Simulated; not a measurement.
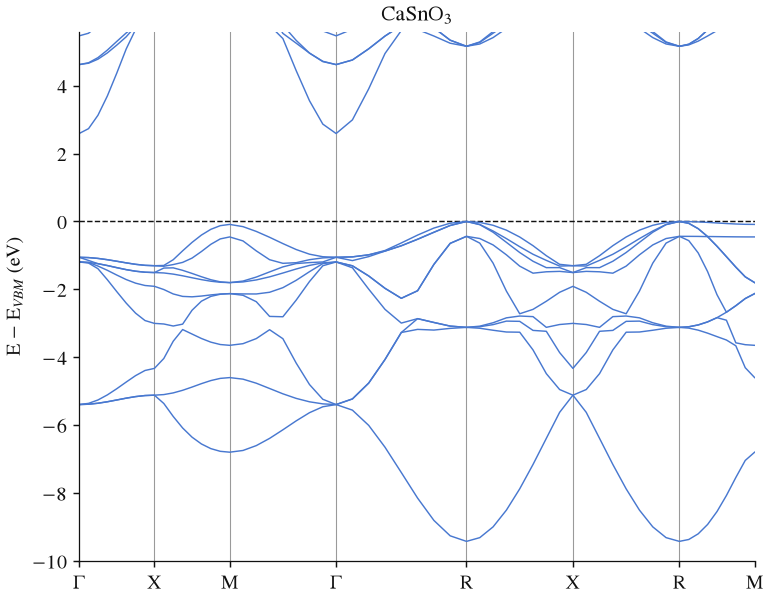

The picture comes from a calculation with the program.

Band structure. Energies are counted from the top of the valence band. The path runs straight from each named point to the next.

Which Bravais lattice do the labels of the path belong to?

A simple cubic lattice: the path Γ–X–M–Γ–R–X–R–M runs through the special points of its Brillouin zone.

Input of the run:

```
crystal:
  lattice:
    - [3.945, 0.0, 0.0]
    - [0.0, 3.945, 0.0]
    - [0.0, 0.0, 3.945]
  atoms:
    - { symbol: Ca, position: [0.0, 0.0, 0.0] }
    - { symbol: Sn, position: [0.5, 0.5, 0.5] }
    - { symbol: O, position: [0.5, 0.5, 0.0] }
    - { symbol: O, position: [0.0, 0.5, 0.5] }
    - { symbol: O, position: [0.5, 0.0, 0.5] }
kpoints:
  mp_grid: { grid: [6, 6, 6] }
  band_path:
    path:
      - [0.0, 0.0, 0.0]
      - [0.0, 0.5, 0.0]
      - [0.5, 0.5, 0.0]
      - [0.0, 0.0, 0.0]
      - [0.5, 0.5, 0.5]
      - [0.0, 0.5, 0.0]
      - [0.5, 0.5, 0.5]
      - [0.5, 0.5, 0.0]
    npoints: 8
scf:
  occupations: { method: fermi_dirac, width: 0.01 }
hamiltonian:
  xc: pbe
  pseudopotentials: { kind: paw }
output:
  forces: true
  stress: true
  eigenvalues: true
  efg: { contact_densities: true }
  populations: true
  bader: true
  dos: { projected: true, de: 0.2, e_range: [-14, 8] }
```

Read off the fundamental gap and say whether it is direct.

The material is gapped. The gap along this path is 2.59 eV and indirect, from the valence-band top at R to the conduction-band bottom at Γ; the smallest direct gap is 3.64 eV, at Γ.

What are the direct gaps at Γ and R?

The direct gaps are 3.64 eV at Γ and 5.16 eV at R.

The cell is at 16 GPa in this functional.

Timing: the run behind this (5 atoms in its input) needed 17 s on 2 threads (processor not recorded). The program was a development build.
